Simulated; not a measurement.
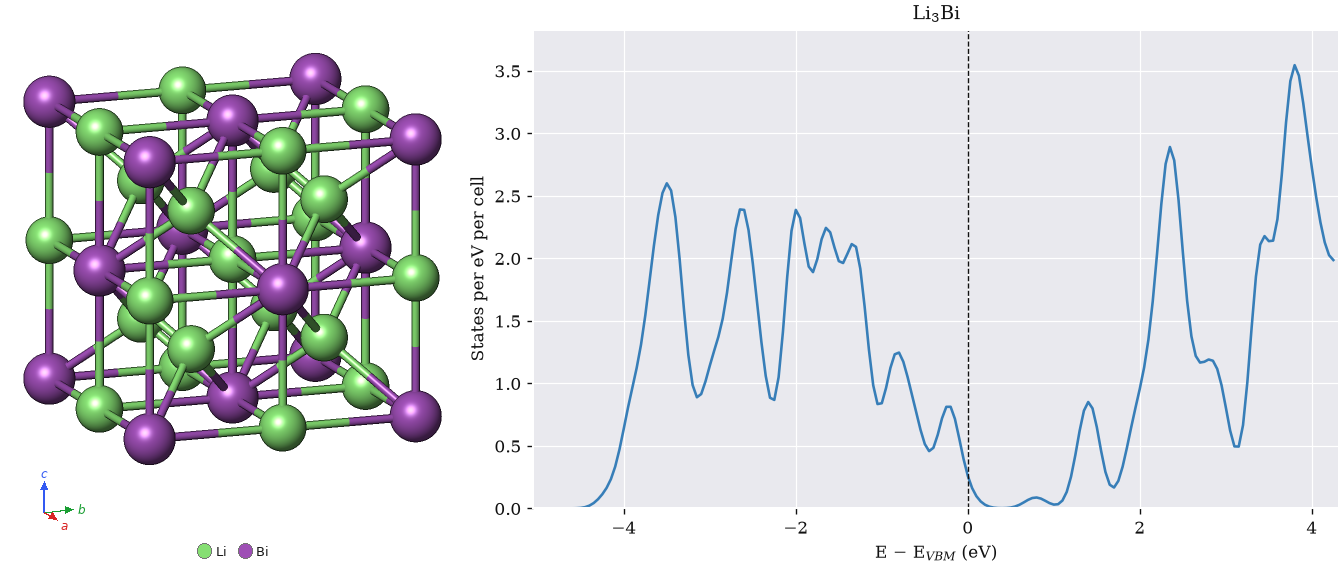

Density of states, beside the structure. Energies are counted from the top of the valence band. The curve is built from the levels of the k mesh with Gaussians 0.3 eV wide, which also blur the band edges.

The input:

```
crystal:
  lattice:
    - [0.0, 3.2957411231, 3.2957411231]
    - [3.2957411231, 0.0, 3.2957411231]
    - [3.2957411231, 3.2957411231, 0.0]
  atoms:
    - { symbol: Li, position: [0.75, 0.75, 0.75] }
    - { symbol: Li, position: [0.5, 0.5, 0.5] }
    - { symbol: Li, position: [0.25, 0.25, 0.25] }
    - { symbol: Bi, position: [0.0, 0.0, 0.0] }
kpoints:
  mp_grid: { grid: [6, 6, 6] }
  band_path:
    path:
      - [0.0, 0.0, 0.0]
      - [0.5, 0.0, 0.5]
      - [0.625, 0.25, 0.625]
      - [0.375, 0.375, 0.75]
      - [0.5, 0.5, 0.5]
      - [0.5, 0.25, 0.75]
      - [-0.078125, 0.0, 0.078125]
      - [0.0, 0.5, 0.5]
    npoints: 1
hamiltonian:
  xc: r2scan
scf:
  occupations: { method: fixed }
  n_extra_bands: 5
output:
  forces: true
  stress: true
  eigenvalues: true
  write_density: true
  write_potential: true
  elf: true
  volumetric_format: npy
```

Launched with:
```bash
dft run input.yaml --threads 4 --pin off --max-ram 4608MiB --backend cpu --events-out ev --progress --plain --runs-dir out
```

Question: Metal or insulator, going by the density of states?

Answer: There is a gap; over the k points computed it is 0.79 eV (indirect; the smallest direct gap is 1.84 eV).

Question: How wide is the upper valence band?

Answer: The upper group of valence states starts about 4.2 eV under the valence-band top, with a gap beneath it; it holds about 6 electrons a cell.

Spin-orbit coupling is left out, which matters for Bi.

Run time: the r2SCAN single point behind this (4 atoms in its input) needed 2.8 s of wall time on 4 threads of Arm Neoverse N1, with a peak memory of 0.54 GiB. The host was shared, so the time is rough. The program was a development build.
